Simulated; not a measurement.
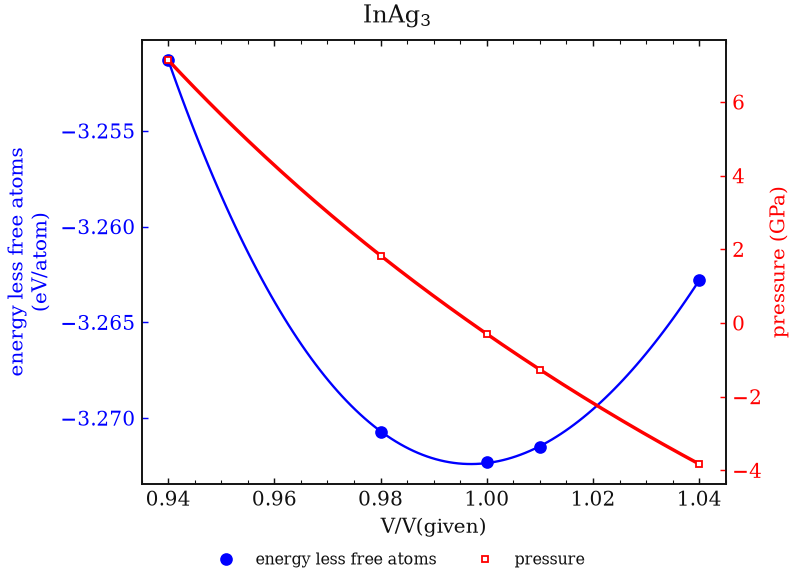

Energy less free atoms and pressure against V/V(given) for InAg₃, space group Pm-3m (No. 221).

V(given) is 17.79 Å³/atom.

A third-order Birch–Murnaghan fit gives V0 = 17.74 Å³/atom, B0 = 102 GPa and B′ = 5.6. The energy less free atoms is −3.2513 eV/atom at V/V(given) 0.94 and −3.2628 eV/atom at 1.04; the lowest computed point is at V/V(given) 1.00 (−3.2723 eV/atom), and no other minimum shows. The pressure falls from 7.1 GPa at V/V(given) 0.94 to −3.8 GPa at 1.04, and changes sign near 1.00.

How it was computed, with an electronic-structure code: periodic Kohn-Sham DFT of a crystal at fixed atoms, scaled to the stated factor times the given cell; pressure positive in compression, energy less spherical unpolarised free atoms. Level: PBEsol.

method all-electron LAPW; relativity scalar; k mesh 9×9×9; occupations Fermi–Dirac; smearing width 0.05 eV; basis error target 0.5 (meV/atom); nucleus Gaussian.

The given structure:
```xyz
4
Lattice="4.1440 0.0000 0.0000 0.0000 4.1440 0.0000 0.0000 0.0000 4.1440" Properties=species:S:1:pos:R:3 pbc="T T T"
In    0.0000    0.0000    0.0000
Ag    0.0000    2.0720    2.0720
Ag    2.0720    0.0000    2.0720
Ag    2.0720    2.0720    0.0000
```

Input of one of the runs behind the figure:
```
crystal:
  lattice:
    - [4.144, 0.0, 0.0]
    - [0.0, 4.144, 0.0]
    - [0.0, 0.0, 4.144]
  atoms:
    - { symbol: In, position: [0.0, 0.0, 0.0] }
    - { symbol: Ag, position: [0.0, 0.5, 0.5] }
    - { symbol: Ag, position: [0.5, 0.0, 0.5] }
    - { symbol: Ag, position: [0.5, 0.5, 0.0] }
kpoints:
  mp_grid: { grid: [9, 9, 9] }
  band_path:
    path:
      - [0.0, 0.0, 0.0]
      - [0.0, 0.5, 0.0]
      - [0.5, 0.5, 0.0]
      - [0.0, 0.0, 0.0]
      - [0.5, 0.5, 0.5]
      - [0.0, 0.5, 0.0]
      - [0.5, 0.5, 0.5]
      - [0.5, 0.5, 0.0]
    npoints: 14
scf:
  occupations: { method: fermi_dirac, width: 0.05 }
hamiltonian:
  xc: pbesol
  pseudopotentials: { kind: all_electron, lapw: { basis_error: 0.0005 } }
output:
  forces: true
  stress: true
  eigenvalues: true
  populations: true
  dos: { projected: true, de: 0.2, e_range: [-14, 8] }
```

Command:
```bash
dft run input.yaml --threads 1 --pin off --max-ram 4096MiB --backend cpu --events-out ev --progress --plain --runs-dir out
```

Timing: 5 timed runs behind this (inputs of 4 atoms) needed 51 to 76 s of wall time each (median 54 s), on one thread of Arm Neoverse V2. The hosts were shared with other jobs. The program was a development build.
